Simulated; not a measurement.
## Band-structure calculation of TaN (part 2 of 2)

TaN (P6/mmm, 6 atoms in the cell); DFT, PBE, all-electron LAPW, scalar-relativistic, no spin polarisation; 6×6×9 k-mesh, Fermi–Dirac smearing of 0.02 eV. The structure derives from an entry of the Crystallography Open Database.

## Output, continued
```
  k-point 34: bands = ["-511.3176", "-511.3176", "-511.1191", "-371.8560", "-371.8560", "-371.8560", "-371.8560", "-371.8059", "-371.8059", "-371.6734", "-371.6734", "-371.5708", "-352.8670", "-352.8670", "-352.8670", "-193.4222", "-193.4222", "-193.4222", "-193.4222", "-193.3890", "-193.3890", "-193.3890", "-193.3890", "-193.3654", "-193.3654", "-193.2498", "-193.2498", "-193.1600", "-193.1600", "-193.1396", "-44.5223", "-44.5223", "-44.1588", "-11.7159", "-11.7159", "-11.4132", "-11.1477", "-11.1477", "-10.8865", "-10.7625", "-10.7625", "-10.6046", "3.6318", "3.6588", "3.6588", "3.6693", "3.6693", "3.6760", "3.6760", "3.6935", "3.7109", "3.7109", "3.7261", "3.7338", "3.7338", "3.7404", "3.8379", "3.8398", "3.9442", "3.9442", "3.9983", "4.0151", "4.0151", "8.3249", "8.7749", "8.7749", "16.6641", "16.6641", "17.6881", "17.7702", "17.7702", "18.0945", "18.5839", "20.7967", "20.7967", "22.3409", "22.3409", "22.8401", "27.1651", "27.1651", "27.3159", "27.3919", "27.3919", "28.3815", "28.3815", "28.6660", "30.7579", "30.9792", "30.9792", "31.2087", "32.1410", "33.9224", "34.4181", "34.4181"]
--- Löwdin populations: 6 sites ---
  site symbol       q [e]
     0     Ta     72.5133
     1     Ta     72.0858
     2     Ta     72.0858
     3      N      7.6784
     4      N      7.6784
     5      N      7.6784
  spilling = 0.001167 (of n_electrons = 240.000000)
```

## File dos.tsv
```
# E-E_F[eV]	g_bin_mean(E)[states/eV]	N(E)
# format = dft-dos/2
# fermi_ev = 24.487342
# fermi_mp_grid = 6 6 9
# fermi_mp_shift = 0 0 0
# tetrahedron_fermi_ev = 24.646407
# g_bin_mean(E): the states in a bin one row spacing wide, centred on E, divided by that spacing. States that the method places at a single energy (under output.dos.method: tetrahedron, those of a tetrahedron whose four corners have one energy) are counted whole in the row whose bin holds that energy (on the edge of two bins, in the lower row). The sum of g_bin_mean over a run of rows, times the row spacing, is the number of states from half a spacing under the first of them to half a spacing over the last (a plain sum, not the trapezoid rule).
-14.000000	0.000000e0	1.320000e2
-13.800000	0.000000e0	1.320000e2
-13.600000	0.000000e0	1.320000e2
-13.400000	0.000000e0	1.320000e2
-13.200000	0.000000e0	1.320000e2
-13.000000	0.000000e0	1.320000e2
-12.800000	0.000000e0	1.320000e2
-12.600000	0.000000e0	1.320000e2
-12.400000	0.000000e0	1.320000e2
-12.200000	0.000000e0	1.320000e2
-12.000000	0.000000e0	1.320000e2
-11.800000	0.000000e0	1.320000e2
-11.600000	0.000000e0	1.320000e2
-11.400000	0.000000e0	1.320000e2
-11.200000	0.000000e0	1.320000e2
-11.000000	0.000000e0	1.320000e2
-10.800000	0.000000e0	1.320000e2
-10.600000	0.000000e0	1.320000e2
-10.400000	0.000000e0	1.320000e2
-10.200000	4.852104e-6	1.320000e2
-10.000000	8.674823e-3	1.320003e2
-9.800000	5.252615e-2	1.320054e2
-9.600000	1.235288e-1	1.320232e2
-9.400000	1.627315e-1	1.320526e2
-9.200000	2.072520e-1	1.320887e2
-9.000000	2.810304e-1	1.321367e2
-8.800000	4.596233e-1	1.322056e2
-8.600000	1.911946e0	1.323990e2
-8.400000	3.479075e0	1.329959e2
-8.200000	2.880649e0	1.337663e2
-8.000000	1.763766e0	1.340513e2
-7.800000	3.656428e0	1.345328e2
-7.600000	4.621999e0	1.355588e2
-7.400000	1.886759e0	1.361190e2
-7.200000	2.632143e0	1.365142e2
-7.000000	3.193917e0	1.371037e2
-6.800000	3.971087e0	1.379197e2
-6.600000	3.539969e0	1.385935e2
-6.400000	5.453559e0	1.394968e2
-6.200000	4.773209e0	1.405137e2
-6.000000	6.493529e0	1.416587e2
-5.800000	4.620498e0	1.428764e2
-5.600000	3.250122e0	1.434999e2
-5.400000	3.895133e0	1.442503e2
-5.200000	2.267727e0	1.449462e2
-5.000000	1.872164e0	1.452810e2
-4.800000	2.139014e0	1.457059e2
-4.600000	2.336925e0	1.461448e2
-4.400000	2.623054e0	1.466304e2
-4.200000	2.467574e0	1.471960e2
-4.000000	2.323033e0	1.476226e2
-3.800000	2.582361e0	1.481472e2
-3.600000	2.157544e0	1.485745e2
-3.400000	3.004798e0	1.491087e2
-3.200000	1.495274e0	1.496097e2
-3.000000	6.802753e-1	1.497953e2
-2.800000	3.561680e0	1.501829e2
-2.600000	1.523530e0	1.507293e2
-2.400000	1.582629e0	1.510437e2
-2.200000	1.487325e0	1.513327e2
-2.000000	1.974132e0	1.516697e2
-1.800000	3.210379e0	1.521329e2
-1.600000	9.592755e-1	1.526421e2
-1.400000	8.475484e-1	1.527806e2
-1.200000	1.575779e0	1.530306e2
-1.000000	1.781605e0	1.533723e2
-0.800000	2.391890e0	1.537534e2
-0.600000	3.134451e0	1.543791e2
-0.400000	4.835822e0	1.550305e2
-0.200000	1.322190e0	1.558581e2
0.000000	4.010810e-1	1.559286e2
0.200000	5.602221e-1	1.560216e2
0.400000	8.828732e-1	1.561636e2
0.600000	1.285024e0	1.563772e2
0.800000	1.874090e0	1.566889e2
1.000000	2.874833e0	1.571362e2
1.200000	3.533814e0	1.578342e2
1.400000	3.464799e0	1.585193e2
1.600000	3.072723e0	1.591762e2
1.800000	3.295655e0	1.598014e2
2.000000	4.626823e0	1.605447e2
2.200000	4.353833e0	1.615165e2
2.400000	4.082266e0	1.623572e2
2.600000	4.442665e0	1.631420e2
2.800000	7.311239e0	1.643120e2
3.000000	6.178470e0	1.657823e2
3.200000	6.874381e0	1.671029e2
3.400000	5.130906e0	1.682410e2
3.600000	6.173619e0	1.693521e2
3.800000	8.065285e0	1.708270e2
4.000000	5.426718e0	1.721397e2
4.200000	4.452736e0	1.730832e2
4.400000	2.808574e0	1.738790e2
4.600000	2.328823e0	1.743543e2
4.800000	2.245516e0	1.748210e2
5.000000	2.251152e0	1.752583e2
5.200000	2.758462e0	1.757466e2
5.400000	2.773270e0	1.763162e2
5.600000	2.848515e0	1.768748e2
5.800000	3.298520e0	1.774870e2
6.000000	3.140353e0	1.781649e2
6.200000	2.247027e0	1.787035e2
6.400000	1.319011e0	1.790450e2
6.600000	1.356950e0	1.792941e2
6.800000	2.261036e0	1.796367e2
7.000000	3.344882e0	1.801988e2
7.200000	2.798370e0	1.808736e2
7.400000	1.765584e0	1.813077e2
7.600000	1.567872e0	1.816328e2
7.800000	1.653929e0	1.819459e2
8.000000	1.955484e0	1.823092e2
8.200000	1.670687e0	1.826825e2
```

## File populations.tsv
```
# site	symbol	l	j	q
# orbitals = lowdin
# n_electrons = 240.000000
# spilling = 0.001167
# projection_atom_Ta: 1s2 2s2 2p6 3s2 3p6 3d10 4s2 4p6 4d10 4f14 5s2 5p6 5d3 6s2
# projection_atom_N: 1s2 2s2 2p3
0	Ta	0_1S	-	2.000000
0	Ta	0_2S	-	1.999988
0	Ta	0_3S	-	1.999850
0	Ta	0_4S	-	1.998454
0	Ta	0_5S	-	1.974089
0	Ta	0_6S	-	0.663317
0	Ta	1_2P	-	6.000000
0	Ta	1_3P	-	5.999999
0	Ta	1_4P	-	5.999934
0	Ta	1_5P	-	5.991338
0	Ta	2_3D	-	10.000000
0	Ta	2_4D	-	9.999972
0	Ta	2_5D	-	3.886925
0	Ta	3_4F	-	13.999423
1	Ta	0_1S	-	1.999999
1	Ta	0_2S	-	1.999979
1	Ta	0_3S	-	1.999732
1	Ta	0_4S	-	1.997229
1	Ta	0_5S	-	1.952435
1	Ta	0_6S	-	0.537086
1	Ta	1_2P	-	6.000000
1	Ta	1_3P	-	5.999998
1	Ta	1_4P	-	5.999872
1	Ta	1_5P	-	5.983502
1	Ta	2_3D	-	10.000000
1	Ta	2_4D	-	9.999909
1	Ta	2_5D	-	3.618078
1	Ta	3_4F	-	13.997934
2	Ta	0_1S	-	1.999999
2	Ta	0_2S	-	1.999979
2	Ta	0_3S	-	1.999732
2	Ta	0_4S	-	1.997229
2	Ta	0_5S	-	1.952435
2	Ta	0_6S	-	0.537086
2	Ta	1_2P	-	6.000000
2	Ta	1_3P	-	5.999998
2	Ta	1_4P	-	5.999872
2	Ta	1_5P	-	5.983502
2	Ta	2_3D	-	10.000000
2	Ta	2_4D	-	9.999909
2	Ta	2_5D	-	3.618078
2	Ta	3_4F	-	13.997934
3	N	0_1S	-	1.995883
3	N	0_2S	-	1.484205
3	N	1_2P	-	4.198264
4	N	0_1S	-	1.995883
4	N	0_2S	-	1.484205
4	N	1_2P	-	4.198264
5	N	0_1S	-	1.995883
5	N	0_2S	-	1.484205
5	N	1_2P	-	4.198264
```

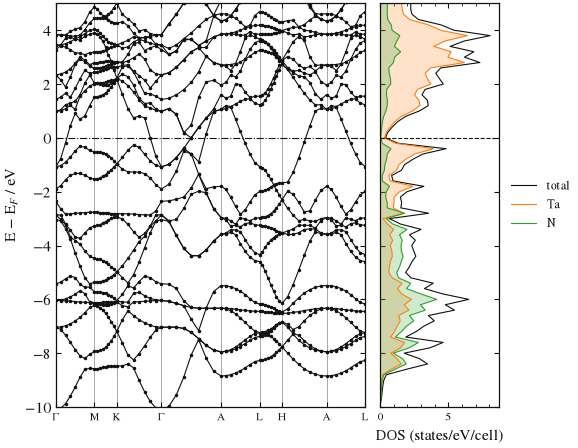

*Band structure along Γ–M–K–Γ–A–L–H–A–L and density of states (projected on atomic shells), with energies from the Fermi level.*

Bands cross the Fermi level: a metal at this level of theory.

The run was set up as follows.

## The input
```yaml
crystal:
  lattice:
    - [5.1849992558, 0.0, 0.0]
    - [-2.5924996279, 4.4903410741, 0.0]
    - [0.0, 0.0, 2.908]
  atoms:
    - { symbol: Ta, position: [0.0, 0.0, 0.0] }
    - { symbol: Ta, position: [0.3333333333, 0.6666666667, 0.5] }
    - { symbol: Ta, position: [0.6666666667, 0.3333333333, 0.5] }
    - { symbol: "N", position: [0.5, 0.0, 0.0] }
    - { symbol: "N", position: [0.5, 0.5, 0.0] }
    - { symbol: "N", position: [0.0, 0.5, 0.0] }
kpoints:
  mp_grid: { grid: [6, 6, 9] }
  band_path:
    path:
      - [0.0, 0.0, 0.0]
      - [0.5, 0.0, 0.0]
      - [0.3333333333, 0.3333333333, 0.0]
      - [0.0, 0.0, 0.0]
      - [0.0, 0.0, 0.5]
      - [0.5, 0.0, 0.5]
      - [0.3333333333, 0.3333333333, 0.5]
      - [0.0, 0.0, 0.5]
      - [0.5, 0.0, 0.5]
    npoints: 8
scf:
  occupations: { method: fermi_dirac, width: 0.02 }
hamiltonian:
  xc: pbe
  pseudopotentials: { kind: all_electron, lapw: { basis_error: 0.0005 } }
output:
  forces: true
  stress: true
  eigenvalues: true
  populations: true
  dos: { projected: true, de: 0.2, e_range: [-14, 8] }
```

## Results in brief

- outcome: converged
- space group (tolerance 0.01 Å): P6/mmm (191)
- electrons in bands: 156
- free energy: −1278181.9405 eV
- Fermi energy: 24.487 eV
- pressure: 10.35 GPa
- electronic character: metal
- largest force (length of the vector): under 0.001 eV/Å
- hardware: 2 threads of an x86-64 CPU, shared host
- wall time: 70 s (CPU time 2.3 min)
- peak memory: 1 GiB

Spin–orbit coupling is left out, which matters for Ta. The cell is under a pressure of 10.4 GPa at this level, so it is not at its volume of zero pressure.
